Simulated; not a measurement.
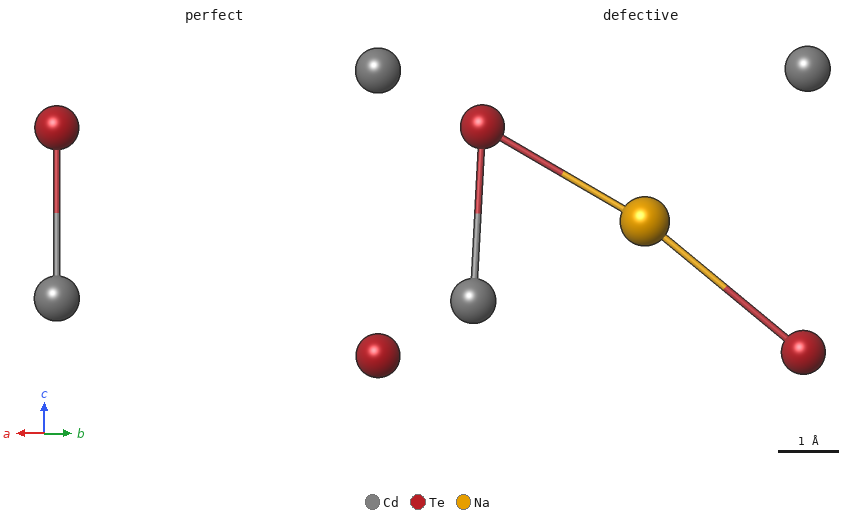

Left: perfect CdTe. Right: the same region with one point defect, after relaxing the atoms in a supercell of 36 sites. The picture is a ball-and-stick view of the atoms within 5.4 Å of one point, in a slice 3.4 Å thick across the line of sight, seen along [110].

Theory: DFT PBE, scalar-relativistic, plane waves, PAW. Settings: plane-wave cutoff 420 eV; k-point mesh 2 × 2 × 2; occupations gaussian; smearing width 0.01 eV; mesh shifted by (0.5, 0.5, 0.5); no spin polarisation. The cell is small and the k-mesh coarse, so the numbers are rough. A uniform background neutralises the charged cell. The axes drawn are those of the host's conventional cell.

### What kind of defect was made?

An extra sodium atom is put between the host's atoms (an interstitial).

The charge state of the cell is +1.

### What does the relaxation do around it?

The Na atom starts with 6 Cd at 3.06 to 3.61 Å, 6 Te at 3.06 to 3.61 Å around its place and ends with 6 Te at 3.16 to 3.46 Å, 6 Cd at 3.18 to 3.75 Å. Of the host's atoms, a cadmium atom moves furthest from its site, by 0.20 Å.

Wall-clock times, where recorded: PBE single point (36 atoms), 63 s on 4 threads of Arm Neoverse V2; PBE relaxation (37 atoms), 7.1 min on 4 threads of virtual AMD Turin (Zen 5). Each time covers all that its run computed. The machines were shared with other jobs. The program was a development build.
